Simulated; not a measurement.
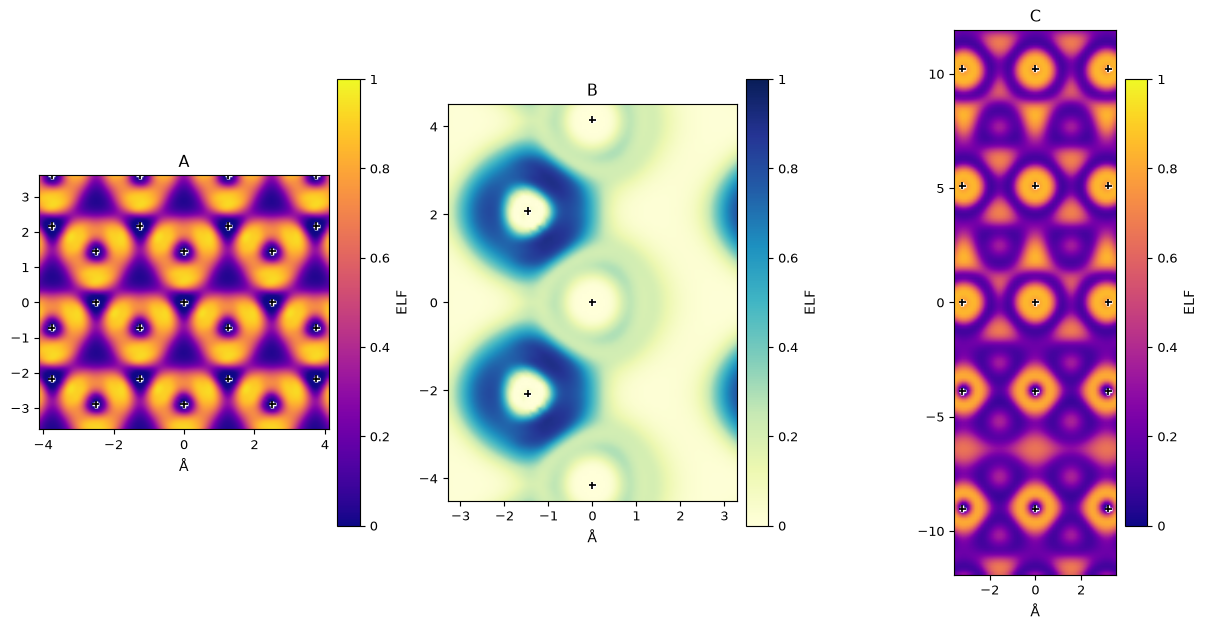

The electron localisation function of 3 systems, each on a plane through atoms (crosses mark nuclei in the plane).

Computed with DFT PBEsol, scalar-relativistic, plane waves, PAW.

System 1: InP, the (011) plane of the conventional cell. Space group F-43m.

```yaml
crystal:
  lattice:
    - [5.87818, 0.00000, 0.00000]
    - [0.00000, 0.00000, -5.87818]
    - [0.00000, 5.87818, 0.00000]
  atoms:
    - { symbol: In, position: [0.50000, 0.50000, 0.00000] }
    - { symbol: In, position: [0.00000, 0.50000, 0.50000] }
    - { symbol: In, position: [0.00000, 0.00000, 0.00000] }
    - { symbol: In, position: [0.50000, 0.00000, 0.50000] }
    - { symbol: P, position: [0.75000, 0.75000, 0.25000] }
    - { symbol: P, position: [0.25000, 0.75000, 0.75000] }
    - { symbol: P, position: [0.25000, 0.25000, 0.25000] }
    - { symbol: P, position: [0.75000, 0.25000, 0.75000] }
```

System 2: Hf3N2, the (100) plane of the conventional cell. Space group R-3m; a cell that goes back to a database of computed crystals (as listed there, or changed since), not necessarily the ambient phase.

```
Hf N
1.0
     3.19335    0.00000    0.00000
    -1.59667    2.76552    0.00000
     0.00000    0.00000   23.12457
Hf N
9 6
Direct
  0.66667 0.33333 0.11231
  0.33333 0.66667 0.44564
  0.00000 0.00000 0.77898
  0.00000 0.00000 0.22102
  0.66667 0.33333 0.55436
  0.33333 0.66667 0.88769
  0.00000 0.00000 0.00000
  0.66667 0.33333 0.33333
  0.33333 0.66667 0.66667
  0.33333 0.66667 0.27780
  0.00000 0.00000 0.61113
  0.66667 0.33333 0.94446
  0.33333 0.66667 0.05554
  0.00000 0.00000 0.38887
  0.66667 0.33333 0.72220
```

System 3: BN, the (001) plane of the conventional cell. Space group R3m; a cell that goes back to a database of computed crystals (as listed there, or changed since), not necessarily the ambient phase.

```yaml
crystal:
  lattice:
    - [2.50419, 0.00000, 0.00000]
    - [-1.25210, 2.16870, 0.00000]
    - [0.00000, 0.00000, 10.44459]
  atoms:
    - { symbol: B, position: [0.66667, 0.33333, 0.33296] }
    - { symbol: B, position: [0.33333, 0.66667, 0.66629] }
    - { symbol: B, position: [0.00000, 0.00000, 0.99962] }
    - { symbol: N, position: [0.00000, 0.00000, 0.33281] }
    - { symbol: N, position: [0.66667, 0.33333, 0.66614] }
    - { symbol: N, position: [0.33333, 0.66667, 0.99948] }
```

Match each panel to its system.

Answer. Panel A is system 3, BN: the plane holds B and N. B–N (1.45 Å): the ELF peaks at about 0.95 between the atoms; a polar covalent bond. Panel B is system 1, InP: the plane holds In and P. In–P (2.55 Å): the ELF peaks at about 0.90 in the valence shell of P, 0.8 Å from its nucleus, and is about 0.55 at the midpoint. Panel C is system 2, Hf3N2: the plane holds Hf and N. Hf–Hf (3.19 Å): the ELF is about 0.20 at the midpoint: no shared electron pair shows on this line.

Run times: 3 timed runs behind this (PBEsol cell relaxation; inputs of 2 to 5 atoms) took 15 s to 8.6 min of wall time each, on 1 to 2 threads of various Arm Neoverse and Intel Xeon processors. Launch command of the longest: `dft run input.yaml --threads 2 --pin off --max-ram 5120MiB --backend cpu --events-out ev --progress --plain --runs-dir out`. The hosts were shared, and the program was a development build.
